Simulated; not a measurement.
# Zr₁₆SeO₃₁: geometry relaxation (part 1 of 3)

Zr₁₆SeO₃₁ (defect cell, 48 atoms in the cell), computed with DFT PBE, scalar-relativistic, plane waves, PAW, spin-polarised.

The structure derives from a Materials Project entry.

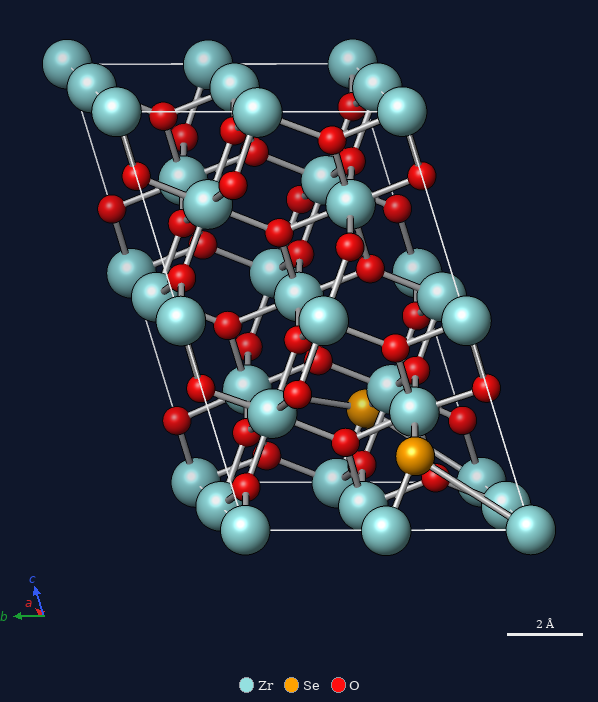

**Figure 1.** The input geometry (ball-and-stick view of the cell of the calculation, seen at an oblique angle).

The input:
```yaml
crystal:
  lattice:
    - [4.867707, -4.867707, -3.2588]
    - [4.867707, 4.867707, -3.2588]
    - [9.735415, -1.0e-06, 6.5176]
  atoms:
    - { symbol: Zr, position: [0.0, 0.0, 0.0] }
    - { symbol: Zr, position: [0.75, 0.75, 0.25] }
    - { symbol: Zr, position: [0.5, 0.5, 0.0] }
    - { symbol: Zr, position: [0.5, 0.5, 0.5] }
    - { symbol: Zr, position: [0.25, 0.25, 0.75] }
    - { symbol: Zr, position: [0.2598980279, 0.2486693485, 0.2527939379], spin: 0.5 }
    - { symbol: Zr, position: [0.0, 0.0, 0.5] }
    - { symbol: Zr, position: [0.75, 0.75, 0.75] }
    - { symbol: Zr, position: [0.7560288676, 0.2444334992, 0.2498118427], spin: 0.5 }
    - { symbol: Zr, position: [0.5, 0.0, 0.5] }
    - { symbol: Zr, position: [0.25, 0.75, 0.25] }
    - { symbol: Zr, position: [0.25, 0.75, 0.75] }
    - { symbol: Zr, position: [-0.0013213677, 0.5074146214, -0.0016536311], spin: 0.5 }
    - { symbol: Zr, position: [0.0, 0.5, 0.5] }
    - { symbol: Zr, position: [0.75, 0.25, 0.75] }
    - { symbol: Zr, position: [0.5, 0.0, 0.0] }
    - { symbol: Se, position: [0.0199476703, 0.3230452382, 0.1740219052], spin: 0.5 }
    - { symbol: O, position: [0.770802, 0.076399, 0.423601] }
    - { symbol: O, position: [0.520802, 0.826399, 0.173601] }
    - { symbol: O, position: [0.520802, 0.826399, 0.673601] }
    - { symbol: O, position: [0.270802, 0.576399, 0.923601] }
    - { symbol: O, position: [0.270802, 0.576399, 0.423601] }
    - { symbol: O, position: [0.020802, 0.326399, 0.673601] }
    - { symbol: O, position: [0.770802, 0.076399, 0.923601] }
    - { symbol: O, position: [0.8254766581, 0.0211875495, 0.1675971634] }
    - { symbol: O, position: [0.5764, 0.770802, 0.423601] }
    - { symbol: O, position: [0.3286321082, 0.5145750025, 0.1720595594] }
    - { symbol: O, position: [0.3264, 0.520802, 0.673601] }
    - { symbol: O, position: [0.0760822854, 0.2666393529, 0.9232180196] }
    - { symbol: O, position: [0.083001445, 0.267954334, 0.4253922153] }
    - { symbol: O, position: [0.8264, 0.020802, 0.673601] }
    - { symbol: O, position: [0.5764, 0.770802, 0.923601] }
    - { symbol: O, position: [0.6721530259, 0.4803473357, 0.3282836823] }
    - { symbol: O, position: [0.4236, 0.229198, 0.576399] }
    - { symbol: O, position: [0.1764335349, 0.9815341432, 0.3186659357] }
    - { symbol: O, position: [0.1736, 0.979198, 0.826399] }
    - { symbol: O, position: [0.9230702503, 0.7327453745, 0.0724815795] }
    - { symbol: O, position: [0.9236, 0.729198, 0.576399] }
    - { symbol: O, position: [0.6736, 0.479198, 0.826399] }
    - { symbol: O, position: [0.424502785, 0.2252920767, 0.0764225447] }
    - { symbol: O, position: [0.7316361574, 0.4323351491, 0.0724241394] }
    - { symbol: O, position: [0.479198, 0.173601, 0.326399] }
    - { symbol: O, position: [0.229198, 0.923601, 0.076399] }
    - { symbol: O, position: [0.229198, 0.923601, 0.576399] }
    - { symbol: O, position: [0.979198, 0.673601, 0.826399] }
    - { symbol: O, position: [0.979198, 0.673601, 0.326399] }
    - { symbol: O, position: [0.729198, 0.423601, 0.576399] }
    - { symbol: O, position: [0.479198, 0.173601, 0.826399] }
magnetization:
  spin_polarized: true
basis:
  ecutwfc: 420
  fft_grid_basis: typed
kpoints:
  mp_grid: { grid: [2, 2, 1] }
hamiltonian:
  xc: pbe
  pseudopotentials: { kind: paw }
scf:
  occupations: { method: gaussian, width: 0.05 }
output:
  forces: true
  stress: false
  eigenvalues: false
  bader: false
  write_density: false
  volumetric_format: npy
  populations: true
relax:
  adjacent_minimum: "off"
  max_steps: 30
  f_tol: 0.05
```

Launched with:
```bash
dft run input.yaml --threads 4 --pin off --max-ram 10240MiB --backend cpu --events-out ev --progress --plain --runs-dir out
```

The program's output:
```
settings of this run that can trade accuracy for cost: output.eigenvalues: false. Do not mix this run's numbers with those of runs without the same settings; the input reference describes each key
Engine: dft, aarch64-unknown-linux-gnu
Pseudopotentials: kind: paw
Pseudopotential: Zr, paw, valence charge 12, recommended cutoff 420 eV (normal), Zr.paw
Pseudopotential: Se, paw, valence charge 16, recommended cutoff 420 eV (normal), Se.paw
Pseudopotential: O, paw, valence charge 6, recommended cutoff 420 eV (normal), O.paw
Functional definition: PBE
  parameter kappa = 0.804
  parameter beta = 0.06672455060314922
  exchange = pbe_x(kappa = kappa, mu = beta*pi^2/3)
  correlation = pbe_c(beta = beta)
Crystal: 48 atoms, lattice volume = 617.727 Å³
Basis set: ecut = 420 eV, 12073 PW (Γ), exchange–correlation on 108×108×160 points (8 copies of the dense FFT grid, shifted against one another)
Bands: 246, of which v1, the nominal top of the filled ones, is band 197 counted from 1 (196 counted from 0)
Symmetry: 1 space group operations
Space group: P1 (ITA 1), of the structure as read, at distance tolerance 8.5e-5 Å
Magnetic group: BNS 1.1 (UNI 1), of the structure as read, at distance tolerance 8.5e-5 Å
k-points: 4
Non-local potential: Zr, projectors of the file, l = 0: 3, l = 1: 2, l = 2: 2, l = 3: 2
Non-local potential: Se, projectors of the file, l = 0: 2, l = 1: 2, l = 2: 3, l = 3: 1
Non-local potential: O, projectors of the file, l = 0: 2, l = 1: 2, l = 2: 1
PAW form: soft (Blöchl's): semilocal exchange-correlation on the pseudo side does not see the compensation charge
PAW one-centre angular grid: Zr, 590 points (default); XC on 64 Gauss nodes
PAW one-centre angular grid: Se, 590 points (default); XC on 64 Gauss nodes
PAW one-centre angular grid: O, 110 points (default); XC on 64 Gauss nodes
Initial density: superposition of atomic densities (chi_scale 0.1, normalization cell, long waves kept (reshape's long-wave potential 0.20 eV rms))
Starting moments: Σ|m| = 2 μB on 4 of 48 sites
Initial wavefunctions: pseudopotential atomic-orbital guess
Functional: x = pbe(κ = 0.804, μ = 0.2195149727645171), c = pbe(β = 0.06672455060314922)
SCF iter   1: F=—  HF=-90074.079791 eV  |F-HF|=—  |Δ(HF+E_count)|=         —  Δρ=2.99e-2 (↑2.76e-2 ↓2.99e-2)  dr2=2.18e1  dr2_m=1.31e-1  M=0.000 μB ∫|m|=0.503 μB  β_m=0.30  ethr=3.10e-3  ⟨swp⟩=5.2  Hψ=6346  notcnv=0  defer=19
Mixer restart at iter 1: flushing history
preconditioner: auto → Resta (q_TF=auto, 2.531 Å⁻¹)  ε∞=4.0  [insulator: Δε(μ)=2.076 eV  Ē_g=15.931 eV  σ=0.050 eV  W_gap=1.00  n_scr=170 (ndim 8)  ℏωp=27.7 eV  f_vac=0.000  D(μ)=0.00/eV (n_scr^D=0)  ε∞_Penn≈4.0]
spin=Collinear: Resta preconditioning applied to the charge; magnetization (m = ρ↑ − ρ↓) channel mixes plain (no charge-response kernel on spin).
SCF iter   2: F=—  HF=-90073.243254 eV  |F-HF|=—  |Δ(HF+E_count)|=   8.37e-1  Δρ=2.09e-2 (↑1.94e-2 ↓2.09e-2)  dr2=9.85e0  dr2_m=6.85e-2  M=0.000 μB ∫|m|=0.401 μB  β_m=0.55  ethr=3.10e-3  ⟨swp⟩=3.0  Hψ=3114  notcnv=0  defer=352
SCF iter   3: F=—  HF=-90074.668187 eV  |F-HF|=—  |Δ(HF+E_count)|=    1.42e0  Δρ=6.90e-3 (↑6.86e-3 ↓6.90e-3)  dr2=1.46e0  dr2_m=4.99e-3  M=0.000 μB ∫|m|=0.144 μB  β_m=0.58  ethr=2.50e-3  ⟨swp⟩=2.0  Hψ=2782  notcnv=0  defer=354
SCF iter   4: F=—  HF=-90074.886893 eV  |F-HF|=—  |Δ(HF+E_count)|=   2.19e-1  Δρ=2.12e-3 (↑2.12e-3 ↓2.11e-3)  dr2=1.04e-1  dr2_m=6.14e-4  M=0.000 μB ∫|m|=0.043 μB  β_m=0.79  ethr=3.72e-4  ⟨swp⟩=3.0  Hψ=3126  notcnv=0  defer=330
SCF iter   5: F=—  HF=-90074.949731 eV  |F-HF|=—  |Δ(HF+E_count)|=         —  Δρ=6.73e-4 (↑6.14e-4 ↓6.73e-4)  dr2=9.18e-3  dr2_m=2.09e-5  M=0.000 μB ∫|m|=0.007 μB  β_m=0.79  ethr=2.63e-5  ⟨swp⟩=2.0  Hψ=3502  notcnv=0  defer=330
SCF iter   6: F=—  HF=-90074.956251 eV  |F-HF|=—  |Δ(HF+E_count)|=   6.52e-3  Δρ=5.25e-4 (↑5.25e-4 ↓5.07e-4)  dr2=5.73e-3  dr2_m=2.60e-6  M=0.000 μB ∫|m|=0.002 μB  β_m=0.68  ethr=2.33e-6  ⟨swp⟩=2.0  Hψ=2992  notcnv=0  defer=330
SCF iter   7: F=—  HF=-90074.955690 eV  |F-HF|=—  |Δ(HF+E_count)|=   5.61e-4  Δρ=1.68e-4 (↑1.59e-4 ↓1.68e-4)  dr2=6.51e-4  dr2_m=1.85e-6  M=0.000 μB ∫|m|=0.002 μB  β_m=0.84  ethr=1.45e-6  ⟨swp⟩=2.0  Hψ=2988  notcnv=0  defer=330
SCF iter   8: F=—  HF=-90074.956569 eV  |F-HF|=—  |Δ(HF+E_count)|=   8.79e-4  Δρ=4.82e-5 (↑4.73e-5 ↓4.82e-5)  dr2=5.60e-5  dr2_m=2.14e-8  M=0.000 μB ∫|m|=0.000 μB  β_m=0.81  ethr=1.65e-7  ⟨swp⟩=2.0  Hψ=2984  notcnv=0  defer=330
SCF iter   9: F=-90074.956586 eV  HF=-90074.956600 eV  |F-HF|=1.39e-5  |Δ(HF+E_count)|=   3.08e-5  Δρ=3.13e-5 (↑3.06e-5 ↓3.13e-5)  dr2=2.05e-5  dr2_m=5.43e-9  M=0.000 μB ∫|m|=0.000 μB  ethr=1.42e-8  ⟨swp⟩=1.5  Hψ=5416  notcnv=0
WARN: the starting moments were not kept: the SCF closed with an absolute magnetisation of 1.2e-4 μB, where they sum to 2 μB in size (4 sites). That is at most 0.1 of that sum. Measured as dr2_m measures the in/out step, that magnetisation stands 7.2e-10 eV from none, at or under the dr2_threshold of 6.3e-5 eV: it is no larger than a step whose dr2_m would equal this threshold. The system may hold no moment; this SCF shows only that its start led to no more than that. To try another start: raise the starting moments (crystal.atoms[].spin, magnetization.per_species, magnetization.initial_magnetization, or on a non-collinear deck that types none of these the spinor_matrix: blocks that start its atoms; where the total moment is fixed, keep their sum and leave initial_magnetization as it is; typed ones take the place of any that the run laid by itself, positive ones on a crystal's lanthanoids without a Hubbard term where scf.initial_density.shell_occupations: [] is typed) or, if the notice of its spin-set hold's release reads "site moments contracting" or "site moments show no strong build", lengthen the hold (scf.mixing.spin_hold: { on: { confirm: 4 } }). Each may lead to a state that holds a moment. A second SCF, from the converged charge density, with the starting moments and any scf.initial_density.shell_occupations laid on it anew, would have followed, and was not run: the deck does not ask for one (magnetization.retry_lost_moments is false, the default). To let it run, set magnetization.retry_lost_moments: true and run the deck again, where that key's refused combinations let it; where memory then withholds it, that run's warning says so.
SCF 1 converged in 9 iterations: F = -90074.956586 eV  dr2 = 2.05e-5
  greatest PAW one-centre occupation: 1.000 electrons in one spin orbital (limit 2), on the Se atom at site 16 (counted from 0), in its partial waves of l = 2
relax step   1: F+E_penalty+E_count = -90074.95658604 eV  Δ(F+E_penalty+E_count) = +0.000e0 eV  max|allowed force component| = 9.260e0 eV/Å  Δτ_max = 0.0000 Å  (9 SCF iters, dr2 threshold 6.25e-5 eV, accepted)
Initial density: handed on by an earlier stage of this run
Starting moments: Σ|m| = 2 μB on 4 of 48 sites; this step starts from the density that it was given
Initial wavefunctions: those handed on with the density
iter 1 solved again at ethr=1.42e-4 eV; its pass at ethr=3.10e-3 eV (dr2=5.61e-1 eV) is discarded
SCF iter   1: F=—  HF=-90078.192182 eV  |F-HF|=—  |Δ(HF+E_count)|=         —  Δρ=6.68e-3 (↑6.10e-3 ↓6.68e-3)  dr2=5.60e-1  dr2_m=3.77e-2  M=0.000 μB ∫|m|=0.061 μB  β_m=0.30  ethr=1.42e-4  ⟨swp⟩=1.0  Hψ=8366  notcnv=0  defer=276
preconditioner: auto → Resta (q_TF=auto, 2.531 Å⁻¹)  ε∞=4.0  [insulator: Δε(μ)=2.662 eV  Ē_g=16.225 eV  σ=0.050 eV  W_gap=1.00  n_scr=170 (ndim 8)  ℏωp=28.0 eV  f_vac=0.020  D(μ)=0.00/eV (n_scr^D=0)  ε∞_Penn≈4.0]
spin=Collinear: Resta preconditioning applied to the charge; magnetization (m = ρ↑ − ρ↓) channel mixes plain (no charge-response kernel on spin).
SCF iter   2: F=—  HF=-90078.226258 eV  |F-HF|=—  |Δ(HF+E_count)|=   3.41e-2  Δρ=4.29e-3 (↑3.88e-3 ↓4.29e-3)  dr2=1.94e-1  dr2_m=1.95e-2  M=0.000 μB ∫|m|=0.046 μB  β_m=0.49  ethr=1.42e-4  ⟨swp⟩=2.0  Hψ=3036  notcnv=0  defer=307
SCF iter   3: F=—  HF=-90078.307148 eV  |F-HF|=—  |Δ(HF+E_count)|=   8.09e-2  Δρ=1.35e-3 (↑1.26e-3 ↓1.35e-3)  dr2=2.09e-2  dr2_m=1.96e-3  M=0.000 μB ∫|m|=0.018 μB  β_m=0.55  ethr=4.93e-5  ⟨swp⟩=2.0  Hψ=3378  notcnv=0  defer=326
SCF iter   4: F=—  HF=-90078.320070 eV  |F-HF|=—  |Δ(HF+E_count)|=   1.29e-2  Δρ=2.84e-4 (↑2.84e-4 ↓2.73e-4)  dr2=2.06e-3  dr2_m=2.97e-5  M=0.000 μB ∫|m|=0.004 μB  β_m=0.71  ethr=5.29e-6  ⟨swp⟩=2.0  Hψ=3435  notcnv=0  defer=327
SCF iter   5: F=—  HF=-90078.320760 eV  |F-HF|=—  |Δ(HF+E_count)|=   6.90e-4  Δρ=1.75e-4 (↑1.75e-4 ↓1.74e-4)  dr2=6.89e-4  dr2_m=8.06e-7  M=0.000 μB ∫|m|=0.000 μB  β_m=0.63  ethr=5.22e-7  ⟨swp⟩=2.0  Hψ=3390  notcnv=0  defer=327
iter 6 did not close the SCF: its close was put off for a magnetic moment that had not settled (scf_convergence_deferred on its scf_iter line)
SCF iter   6: F=-90078.320715 eV  HF=-90078.320706 eV  |F-HF|=8.22e-6  |Δ(HF+E_count)|=   5.33e-5  Δρ=4.97e-5 (↑4.97e-5 ↓4.69e-5)  dr2=5.07e-5  dr2_m=8.82e-7  M=0.000 μB ∫|m|=0.000 μB  β_m=0.77  ethr=2.54e-8  ⟨swp⟩=2.0  Hψ=6887  notcnv=0
SCF iter   7: F=-90078.320724 eV  HF=-90078.320729 eV  |F-HF|=4.72e-6  |Δ(HF+E_count)|=   2.26e-5  Δρ=1.94e-5 (↑1.92e-5 ↓1.94e-5)  dr2=9.99e-6  dr2_m=2.66e-8  M=0.000 μB ∫|m|=0.000 μB  ethr=1.29e-8  ⟨swp⟩=1.0  Hψ=5416  notcnv=0
the starting moments were not kept: the SCF closed with an absolute magnetisation of 8.1e-5 μB, where they sum to 2 μB in size (4 sites). That is at most 0.1 of that sum. Measured as dr2_m measures the in/out step, that magnetisation stands 5.6e-10 eV from none, at or under the dr2_threshold of 1.0e-4 eV: it is no larger than a step whose dr2_m would equal this threshold.
SCF 2 converged in 7 iterations: F = -90078.320724 eV  dr2 = 9.99e-6
[... from here on the iterations of each SCF are left out, up to the last one ...]
relax step   2: F+E_penalty+E_count = -90078.32072428 eV  Δ(F+E_penalty+E_count) = -3.364e0 eV  max|allowed force component| = 1.547e0 eV/Å  Δτ_max = 0.1950 Å  (7 SCF iters, dr2 threshold 1.00e-4 eV, accepted)
preconditioner: auto → Resta (q_TF=auto, 2.531 Å⁻¹)  ε∞=4.0  [insulator: Δε(μ)=2.549 eV  Ē_g=16.221 eV  σ=0.050 eV  W_gap=1.00  n_scr=170 (ndim 8)  ℏωp=28.0 eV  f_vac=0.020  D(μ)=0.00/eV (n_scr^D=0)  ε∞_Penn≈4.0]
spin=Collinear: Resta preconditioning applied to the charge; magnetization (m = ρ↑ − ρ↓) channel mixes plain (no charge-response kernel on spin).
the starting moments were not kept: the SCF closed with an absolute magnetisation of 2.3e-4 μB, where they sum to 2 μB in size (4 sites). That is at most 0.1 of that sum. Measured as dr2_m measures the in/out step, that magnetisation stands 3.2e-9 eV from none, at or under the dr2_threshold of 1.0e-4 eV: it is no larger than a step whose dr2_m would equal this threshold.
SCF 3 converged in 6 iterations: F = -90079.375445 eV  dr2 = 5.49e-5
relax step   3: F+E_penalty+E_count = -90079.37544479 eV  Δ(F+E_penalty+E_count) = -1.055e0 eV  max|allowed force component| = 9.087e-1 eV/Å  Δτ_max = 0.2000 Å  (6 SCF iters, dr2 threshold 1.00e-4 eV, accepted)
preconditioner: auto → Resta (q_TF=auto, 2.531 Å⁻¹)  ε∞=4.0  [insulator: Δε(μ)=2.619 eV  Ē_g=16.213 eV  σ=0.050 eV  W_gap=1.00  n_scr=170 (ndim 8)  ℏωp=28.0 eV  f_vac=0.020  D(μ)=0.00/eV (n_scr^D=0)  ε∞_Penn≈4.0]
spin=Collinear: Resta preconditioning applied to the charge; magnetization (m = ρ↑ − ρ↓) channel mixes plain (no charge-response kernel on spin).
the starting moments were not kept: the SCF closed with an absolute magnetisation of 7.6e-5 μB, where they sum to 2 μB in size (4 sites). That is at most 0.1 of that sum. Measured as dr2_m measures the in/out step, that magnetisation stands 3.0e-10 eV from none, at or under the dr2_threshold of 5.2e-5 eV: it is no larger than a step whose dr2_m would equal this threshold.
SCF 4 converged in 7 iterations: F = -90079.782664 eV  dr2 = 5.29e-6
relax step   4: F+E_penalty+E_count = -90079.78266381 eV  Δ(F+E_penalty+E_count) = -4.072e-1 eV  max|allowed force component| = 2.886e-1 eV/Å  Δτ_max = 0.1950 Å  (7 SCF iters, dr2 threshold 5.16e-5 eV, accepted)
preconditioner: auto → Resta (q_TF=auto, 2.531 Å⁻¹)  ε∞=4.0  [insulator: Δε(μ)=2.687 eV  Ē_g=16.227 eV  σ=0.050 eV  W_gap=1.00  n_scr=170 (ndim 8)  ℏωp=28.0 eV  f_vac=0.021  D(μ)=0.00/eV (n_scr^D=0)  ε∞_Penn≈4.0]
spin=Collinear: Resta preconditioning applied to the charge; magnetization (m = ρ↑ − ρ↓) channel mixes plain (no charge-response kernel on spin).
the starting moments were not kept: the SCF closed with an absolute magnetisation of 3.7e-5 μB, where they sum to 2 μB in size (4 sites). That is at most 0.1 of that sum. Measured as dr2_m measures the in/out step, that magnetisation stands 9.5e-11 eV from none, at or under the dr2_threshold of 8.4e-6 eV: it is no larger than a step whose dr2_m would equal this threshold.
SCF 5 converged in 7 iterations: F = -90079.872550 eV  dr2 = 8.67e-7
relax step   5: F+E_penalty+E_count = -90079.87254976 eV  Δ(F+E_penalty+E_count) = -8.989e-2 eV  max|allowed force component| = 3.970e-1 eV/Å  Δτ_max = 0.2000 Å  (7 SCF iters, dr2 threshold 8.40e-6 eV, accepted)
preconditioner: auto → Resta (q_TF=auto, 2.531 Å⁻¹)  ε∞=4.0  [insulator: Δε(μ)=2.804 eV  Ē_g=16.226 eV  σ=0.050 eV  W_gap=1.00  n_scr=170 (ndim 8)  ℏωp=28.0 eV  f_vac=0.021  D(μ)=0.00/eV (n_scr^D=0)  ε∞_Penn≈4.0]
spin=Collinear: Resta preconditioning applied to the charge; magnetization (m = ρ↑ − ρ↓) channel mixes plain (no charge-response kernel on spin).
the starting moments were not kept: the SCF closed with an absolute magnetisation of 3.3e-5 μB, where they sum to 2 μB in size (4 sites). That is at most 0.1 of that sum. Measured as dr2_m measures the in/out step, that magnetisation stands 1.3e-10 eV from none, at or under the dr2_threshold of 1.6e-5 eV: it is no larger than a step whose dr2_m would equal this threshold.
SCF 6 converged in 7 iterations: F = -90079.998648 eV  dr2 = 1.15e-6
```

The run behind this (48 atoms in its input) needed 9.7 min on 4 threads of Arm Neoverse N1, with a peak memory of 3.3 GiB. The host was shared with other jobs. The program was a development build.
